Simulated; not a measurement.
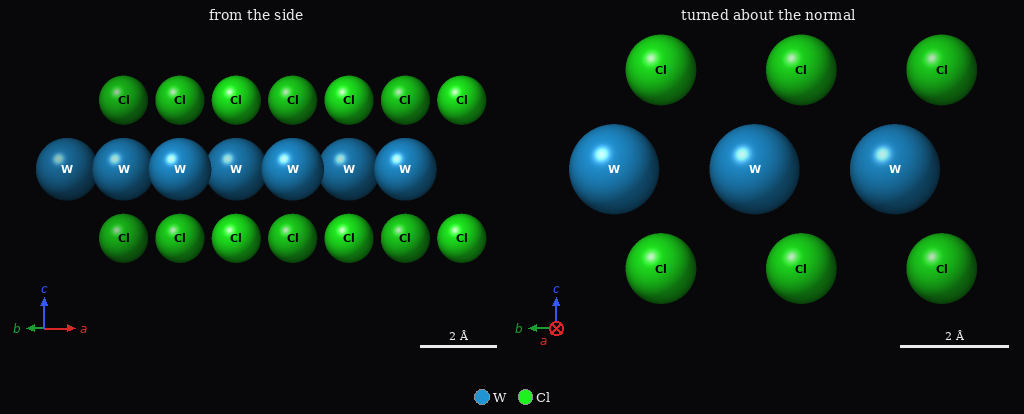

A spheres-only picture of a periodic sheet, seen from the side and turned about the normal. The surface normal points up in side views; the vacuum is left out. 3×3 cells are drawn in the plane, with atoms at the edges repeated.

The cell holds 1 W, 2 Cl.

Question: Which species face the vacuum on either side?

Answer: The top face ends in Cl, the bottom face in Cl. The two faces are alike.

Question: Read the thickness off the scale bar.

Answer: About 3.7 Å from the lowest to the highest atom.

Question: State the number of planes and their content from above.

Answer: Three planes: Cl / W / Cl.

The model was built from a structure listed in the Materials Project, with elements exchanged, so it need not be a known form of the compound. This is the structure after a relaxation with DFT PBEsol, scalar-relativistic, plane waves, PAW.

The PBEsol cell relaxation behind this (3 atoms in its input) took 79 s on one thread of virtual AMD Turin (Zen 5), with a peak memory of 0.59 GiB. The host was shared with other jobs. The program was a development build.
